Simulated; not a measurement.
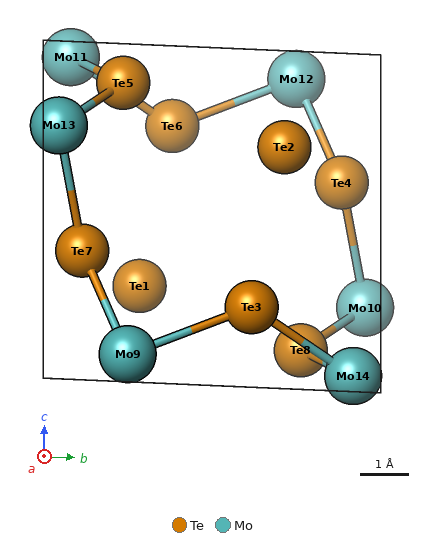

The input geometry (ball-and-stick view of the cell of the calculation, along the a axis; atoms are numbered from 1 in the order of the input). An atom can appear more than once, as a periodic image. Near neighbours in the periodic cell (some may lie outside the picture): Te has 3 Mo at 2.74 Å; Te has 4 Mo at 2.75 to 2.89 Å; Mo has 4 Mo at 2.67 to 2.74 Å and 5 Te at 2.74 to 2.89 Å.

**Mo$_{3}$Te$_{4}$: band-structure calculation (part 1 of 2)**

Mo$_{3}$Te$_{4}$ (R-3, 14 atoms in the cell), computed with DFT r2SCAN, scalar-relativistic, plane waves, PAW, no spin polarisation.

The structure derives from an entry of the Crystallography Open Database. Figures and captions count atoms from 1; the log counts them from 0 in places.

### The program's output
```
scf.n_extra_bands = 35 over 106 filled bands (N_el = 212.0): the run solves 141 bands
Engine: dft, aarch64-unknown-linux-gnu
Pseudopotentials: kind: paw
Pseudopotential: Te, paw, valence charge 16, recommended cutoff 500 eV (meta_gga), Te.paw
Pseudopotential: Mo, paw, valence charge 14, recommended cutoff 500 eV (meta_gga), Mo.paw
Functional definition: r2SCAN
  parameter k0 = 0.174
  parameter k1 = 0.065
  parameter a1 = 4.9479
  exchange = r2scan_x(k0 = k0, k1 = k1, a1 = a1)
  correlation = r2scan_c
Crystal: 14 atoms, lattice volume = 369.924 Å³
Basis set: ecut = 500 eV, 9339 PW (Γ), exchange–correlation on 216×216×216 points (64 copies of the dense FFT grid, shifted against one another)
Bands: 141, of which v1, the nominal top of the filled ones, is band 106 counted from 1 (105 counted from 0)
Symmetry: 6 space group operations
Space group: R-3 (ITA 148), of the structure as read, at distance tolerance 7.2e-5 Å
k-points: 40 of 216
Non-local potential: Te, projectors of the file, l = 0: 2, l = 1: 2, l = 2: 2, l = 3: 2
Non-local potential: Mo, projectors of the file, l = 0: 3, l = 1: 2, l = 2: 2, l = 3: 1
PAW form: soft (Blöchl's): semilocal exchange-correlation on the pseudo side does not see the compensation charge
PAW frozen core: Te, regenerated for the run's functional (the file was generated under x = pbe(κ = 0.804, μ = 0.2195149727645171), c = pbe(β = 0.06672455060314922))
PAW frozen core: Mo, regenerated for the run's functional (the file was generated under x = pbe(κ = 0.804, μ = 0.2195149727645171), c = pbe(β = 0.06672455060314922))
PAW one-centre angular grid: Te, 590 points (default); XC on 160 Gauss nodes
PAW one-centre angular grid: Mo, 590 points (default); XC on 160 Gauss nodes
Initial density: superposition of atomic densities (neutral atoms: chi_scale 0, normalization atom), corrected by the library's trained network
Initial wavefunctions: pseudopotential atomic-orbital guess
Functional: x = r2scan, c = r2scan; τ floored in thin density (d = 2e-4 eV/Å³)
SCF iter   1: F=—  HF=-85768.293530 eV  |F-HF|=—  |Δ(HF+E_count)|=         —  Δρ=8.44e-3  dr2=3.23e-1  dr2_τ=1.53e-1  ethr=1.77e-3  ⟨swp⟩=5.8  Hψ=21143  notcnv=0  defer=319
preconditioner: auto → LDOS  [metal: Δε(μ)=0.023 eV  Ē_g=8.733 eV  σ=0.100 eV  W_gap=0.13  n_scr=86 (ndim 8)  ℏωp=17.7 eV  f_vac=0.074  D(μ)=4.02/eV (n_scr^D=18)  β→1.0]
SCF iter   2: F=—  HF=-85768.454206 eV  |F-HF|=—  |Δ(HF+E_count)|=   1.61e-1  Δρ=5.78e-3  dr2=2.48e-1  dr2_τ=3.45e-2  ethr=1.52e-4  ⟨swp⟩=2.0  Hψ=9278  notcnv=0  defer=1084
SCF iter   3: F=—  HF=-85768.407780 eV  |F-HF|=—  |Δ(HF+E_count)|=   4.64e-2  Δρ=1.17e-3  dr2=5.68e-3  dr2_τ=5.06e-4  ethr=1.17e-4  ⟨swp⟩=2.0  Hψ=6980  notcnv=0  defer=1084
SCF iter   4: F=—  HF=-85768.408440 eV  |F-HF|=—  |Δ(HF+E_count)|=   6.61e-4  Δρ=3.47e-4  dr2=7.90e-4  dr2_τ=5.02e-5  ethr=2.68e-6  ⟨swp⟩=2.0  Hψ=7201  notcnv=0  defer=1084
SCF iter   5: F=—  HF=-85768.408333 eV  |F-HF|=—  |Δ(HF+E_count)|=   1.08e-4  Δρ=7.63e-5  dr2=4.21e-5  dr2_τ=3.22e-6  ethr=3.72e-7  ⟨swp⟩=2.0  Hψ=7344  notcnv=0  defer=1084
SCF iter   6: F=—  HF=-85768.408758 eV  |F-HF|=—  |Δ(HF+E_count)|=   4.25e-4  Δρ=2.39e-5  dr2=2.16e-6  dr2_τ=1.15e-7  ethr=1.98e-8  ⟨swp⟩=2.0  Hψ=7010  notcnv=0  defer=1084
SCF iter   7: F=—  HF=-85768.408759 eV  |F-HF|=—  |Δ(HF+E_count)|=   1.00e-6  Δρ=9.39e-6  dr2=3.92e-7  dr2_τ=2.45e-8  ethr=1.02e-9  ⟨swp⟩=2.0  Hψ=7365  notcnv=0  defer=1084
SCF iter   8: F=-85768.408759 eV  HF=-85768.408759 eV  |F-HF|=2.03e-8  |Δ(HF+E_count)|=   7.24e-8  Δρ=2.82e-6  dr2=1.37e-8  dr2_τ=1.27e-9  ethr=4.72e-11  ⟨swp⟩=17.3  Hψ=45268  notcnv=0
SCF 1 converged in 8 iterations: F = -85768.408759 eV  dr2 = 1.37e-8
  greatest PAW one-centre occupation: 0.997 electrons in one spin orbital (limit 2), on the Te atom at site 1 (counted from 0), in its partial waves of l = 2
```

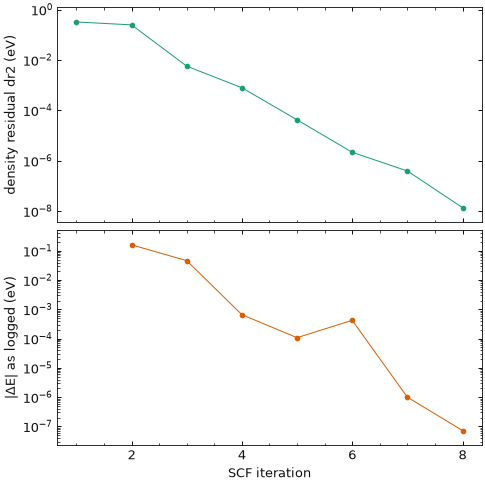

Convergence of the self-consistent field: density residual dr2 and size of the energy change against the SCF iteration. The residual falls at every step.

```
NSCF: frozen V_eff on 52 k-points
NSCF: frozen V_eff on 125 k-points
SCF converged after 8 iterations
Free energy (F): -85768.408759 eV
Harris-Foulkes:  -85768.408759 eV  (|F-HF|=2.03e-8)
Internal energy: -85768.387463 eV  (E = F + TS)
E sigma→0 (E₀):  -85768.398111 eV
Entropy (-TS):   -0.021296 eV (-1.521 meV/atom)
Fermi energy:    11.038737 eV
--- Per-component energies (eV) ---
  E_band       = -3040.888386
  E_kinetic    = 4091.791432
  E_local      = -21133.030231  (includes V_loc(G=0)·N_el)
  E_nonlocal   = -1619.564983
  E_hartree    = 10951.279800
  E_xc         = -1992.762843
  E_vxc        = -2430.404116  (∫ρ·V_xc dr)
  E_paw        = -56801.322191  (= ΣΔE_a)
  E_vpaw       = -4008.219181  (= ΣTr[D̂ρ^β])
  E_aug_tail   = -0.000298  (compensation charges beyond the density's cutoff)
  E_vtau       = 155.983059  (kinetic-family band-sum trace: ∫τ·v_τ [+ j·A + Jᵃ·Aᵃ] dr)
  E_ewald      = -19265.729772
  E_core_change = 0.951622  (= ΣΔE_core)
  E_smearing   = -0.021296  (= −TS)
  E_closure    = 0.000000  (closes the sum)
  Σ components = -85768.408759   (vs F -85768.408759, Δ=0.00e0)
--- Forces (eV/Å), atoms counted from 1 ---
  atom   1  Te     0.00000000     0.00000000    -0.00025855
  atom   2  Te    -0.00000000    -0.00000000     0.00025855
  atom   3  Te     0.00002521    -0.00004948    -0.00005493
  atom   4  Te     0.00003025     0.00004657    -0.00005493
  atom   5  Te    -0.00005545     0.00000291    -0.00005493
  atom   6  Te    -0.00002521     0.00004948     0.00005493
  atom   7  Te    -0.00003025    -0.00004657     0.00005493
  atom   8  Te     0.00005545    -0.00000291     0.00005493
  atom   9  Mo    -0.00035582    -0.00003367    -0.00001596
  atom  10  Mo     0.00020707    -0.00029131    -0.00001596
  atom  11  Mo     0.00014875     0.00032498    -0.00001596
  atom  12  Mo     0.00035582     0.00003367     0.00001596
  atom  13  Mo    -0.00020707     0.00029131     0.00001596
  atom  14  Mo    -0.00014875    -0.00032498     0.00001596
  max |Σ_I F_I| component: 3.25e-18 eV/Å
--- Stress (GPa, compression-positive) ---
        0.000001       0.000000       0.000000
       -0.000000       0.000001       0.000000
        0.000000       0.000000      -0.000594
  P = ⅓ Tr σ = -0.0002 GPa (-0.002 kbar)
--- Band table (eV; the first three rows and the last of 40) ---
  k-point 0: bands = ["-51.5568", "-51.4370", "-51.4080", "-51.4080", "-51.3496", "-51.3496", "-26.3708", "-26.3706", "-26.3706", "-26.3649", "-26.3647", "-26.3647", "-26.3551", "-26.3540", "-26.3519", "-26.3519", "-26.3506", "-26.3506", "-26.3505", "-26.3427", "-26.3427", "-26.3407", "-26.3402", "-26.3402", "-26.3031", "-26.3031", "-26.3014", "-26.3008", "-26.3008", "-26.3003", "-26.2945", "-26.2945", "-26.2932", "-26.2932", "-26.2921", "-26.2921", "-26.2622", "-26.2622", "-26.2622", "-26.2622", "-26.2453", "-26.2453", "-26.2443", "-26.2443", "-26.2421", "-26.2418", "-25.3621", "-25.2074", "-25.1485", "-25.1453", "-25.1453", "-25.1297", "-25.1297", "-24.7790", "-24.7790", "-24.7177", "-24.5383", "-24.5383", "-24.5291", "-24.5207", "-24.4477", "-24.4477", "-24.4434", "-24.4434", "-1.6382", "-0.3025", "-0.3025", "-0.1794", "-0.0431", "-0.0085", "-0.0085", "0.3235", "5.9025", "5.9025", "6.0810", "6.4789", "6.4789", "6.5744", "6.9786", "7.0983", "7.1680", "7.1680", "7.5642", "7.5642", "7.6479", "7.9855", "7.9855", "8.2644", "8.7291", "8.7291", "9.1824", "9.2972", "9.2972", "9.3247", "9.5382", "9.6022", "9.6022", "9.6965", "9.6965", "9.9520", "10.1173", "10.1173", "10.4525", "10.8457", "10.8457", "10.9309", "11.5767", "11.5767", "12.8142", "12.8142", "12.9440", "12.9440", "13.2445", "13.2943", "13.7459", "13.8819", "13.8819", "14.1475", "14.1475", "14.3142", "14.3935", "14.3935", "14.4243", "14.8347", "14.8347", "15.7048", "15.7515", "17.0119", "17.0119", "17.4133", "17.4133", "17.4392", "17.5419", "18.1315", "18.2381", "18.9784", "18.9784", "19.0523", "19.0523", "19.1312", "19.7716"]
  k-point 1: bands = ["-51.5568", "-51.4370", "-51.4082", "-51.4080", "-51.3496", "-51.3495", "-26.3718", "-26.3710", "-26.3701", "-26.3650", "-26.3644", "-26.3637", "-26.3556", "-26.3542", "-26.3524", "-26.3521", "-26.3510", "-26.3504", "-26.3491", "-26.3432", "-26.3425", "-26.3411", "-26.3399", "-26.3397", "-26.3032", "-26.3031", "-26.3015", "-26.3011", "-26.3007", "-26.3001", "-26.2945", "-26.2944", "-26.2933", "-26.2933", "-26.2920", "-26.2920", "-26.2625", "-26.2623", "-26.2622", "-26.2619", "-26.2453", "-26.2453", "-26.2444", "-26.2443", "-26.2421", "-26.2418", "-25.3619", "-25.2079", "-25.1489", "-25.1469", "-25.1448", "-25.1298", "-25.1281", "-24.7790", "-24.7786", "-24.7178", "-24.5385", "-24.5379", "-24.5297", "-24.5203", "-24.4500", "-24.4476", "-24.4436", "-24.4412", "-1.5779", "-0.4322", "-0.2779", "-0.1940", "-0.0766", "0.0145", "0.0481", "0.3026", "5.8856", "5.9368", "6.1969", "6.4020", "6.4691", "6.5583", "6.8858", "7.0699", "7.1101", "7.2714", "7.5803", "7.6328", "7.8284", "7.9887", "8.0119", "8.3351", "8.6487", "8.7378", "8.9956", "9.2816", "9.3285", "9.4160", "9.5291", "9.5536", "9.6323", "9.7039", "9.7498", "9.9062", "10.1431", "10.1691", "10.3670", "10.8291", "10.8368", "10.9398", "11.4449", "11.5552", "12.7935", "12.8543", "12.9404", "12.9915", "13.2554", "13.3770", "13.7281", "13.8317", "13.9318", "14.0339", "14.1123", "14.1535", "14.3326", "14.4276", "14.5227", "14.7560", "14.8605", "15.5583", "15.9328", "16.6655", "16.9231", "17.4807", "17.5439", "17.6269", "17.9589", "18.2092", "18.4061", "18.4772", "18.8132", "18.9952", "19.1890", "19.5842", "19.7207"]
```

Time and hardware: the r2SCAN single point behind this (14 atoms in its input) took 3.6 min of wall time on 8 threads of Arm Neoverse V1, with a peak memory of 6.3 GiB. Launch command: `dft run input.yaml --threads 8 --pin off --max-ram 22528MiB --backend cpu --events-out ev --progress --plain --runs-dir out`. The host was shared, and the program was a development build.
